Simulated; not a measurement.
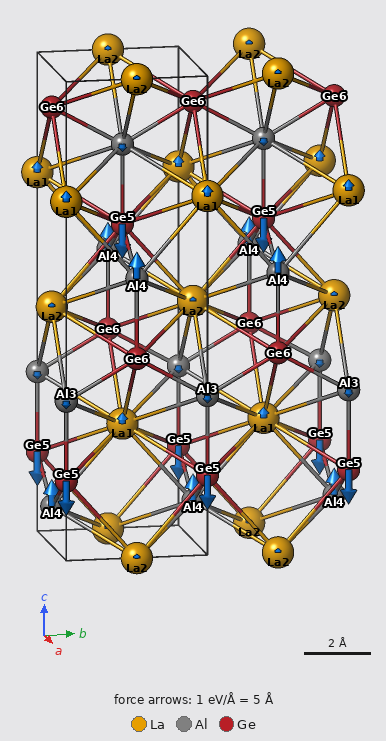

A changed version of solid LaAlGe (built on the LaAlGe-type type), with the computed forces as blue arrows. Besides, the cell is strained by +2.9 % along a, +0.1 % along c, −0.1 % along b (volume +3.0 %). A ball-and-stick model of the conventional cell (2 times the calculation's cell), repeated 1 × 2 × 1 with one cell outlined, seen slightly off an axis. Lengths and directions refer to the drawn axes.

Theory: DFT PBE, spin-orbit coupling, plane waves, PAW. Settings: plane-wave cutoff 420 eV; k-point mesh 10 × 10 × 10; occupations gaussian; smearing width 0.05 eV; spin-orbit.

Where do the forces point?

The atoms keep their fractional coordinates. No relaxation follows. Energy change: +6.9 meV per atom. The pressure goes from 0.0 to −1.8 GPa. The principal stresses (compression positive) are −3.0 GPa along a and −1.1 GPa across it. The largest force is 0.22 eV/Å, on Ge5, along −c. Both are metals. Among the bonded contacts that change: Al–Ge 2.511 → 2.511 to 2.569 Å, Ge–La 3.299 → 3.303 to 3.347 Å, Al–La 3.302 → 3.302 to 3.346 Å, Al–La 3.332 → 3.375 Å. The space group (tolerance 0.01 Å) goes from I4_1md (No. 109) to Imm2 (No. 44).

Wall times with 6 atoms in the input: PBE single point with spin-orbit coupling, 59 s on 4 threads of AMD EPYC 9R45 (Zen 5); PBE fixed-volume relaxation with spin-orbit coupling, 2.9 min on 4 threads of Intel Xeon Platinum 8259CL (Skylake/Cascade Lake). Each time covers all that its run computed. The hosts were shared, so the times are rough. The program was a development build.
